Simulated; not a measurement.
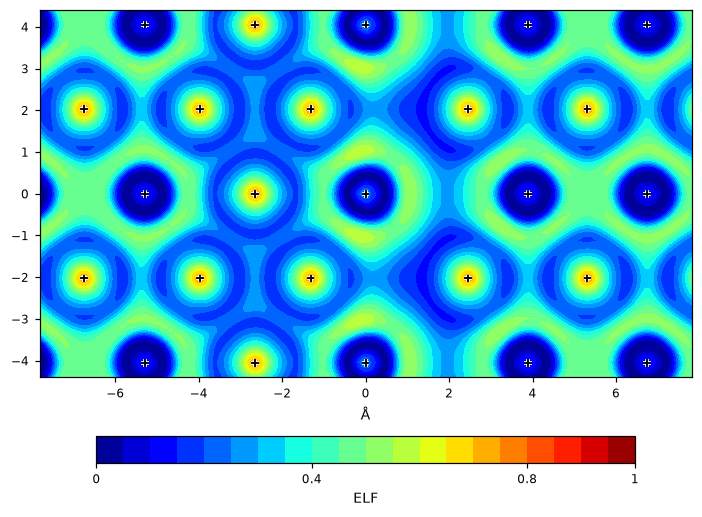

The electron localisation function on a plane through atoms (crosses mark nuclei in the plane).

Computed with DFT PBEsol, scalar-relativistic, plane waves, PAW.

Candidates:
A. Al2Ni3, a = 2.87 Å, b = 2.87 Å, c = 14.93 Å, α = 90.00°, β = 90.00°, γ = 90.00°. Space group P4mm; a cell that goes back to a database of computed crystals (as listed there, or changed since), not necessarily the ambient phase; not relaxed (largest force 1.2 eV/Å); computed pressure about −4 GPa in this cell; the program warned that a starting moment wasn't kept; spin-polarised, but the moments vanished.
B. GeSb2Te4, a = 4.24 Å, b = 4.24 Å, c = 38.84 Å, α = 90.00°, β = 90.00°, γ = 120.00°. Space group R-3m; a cell that goes back to a database of computed crystals (as listed there, or changed since), not necessarily the ambient phase.

Which candidate gave the map?

Answer. Candidate A: Al2Ni3 on the (110) plane of the conventional cell, which holds Al and Ni. Al–Ni (2.42 Å): the ELF is about 0.40 at the midpoint. Ni–Ni (2.42 Å): the ELF is about 0.25 at the midpoint (no shared electron pair shows on this line).

Time and hardware: one of the runs behind this, the PBEsol single point (10 atoms in its input), took 5.5 min on 2 threads of Arm Neoverse V2, with a peak memory of 0.94 GiB. Launch command: `dft run input.yaml --threads 2 --pin off --max-ram 5120MiB --backend cpu --events-out ev --progress --plain --runs-dir out`. The host was shared, and the program was a development build.
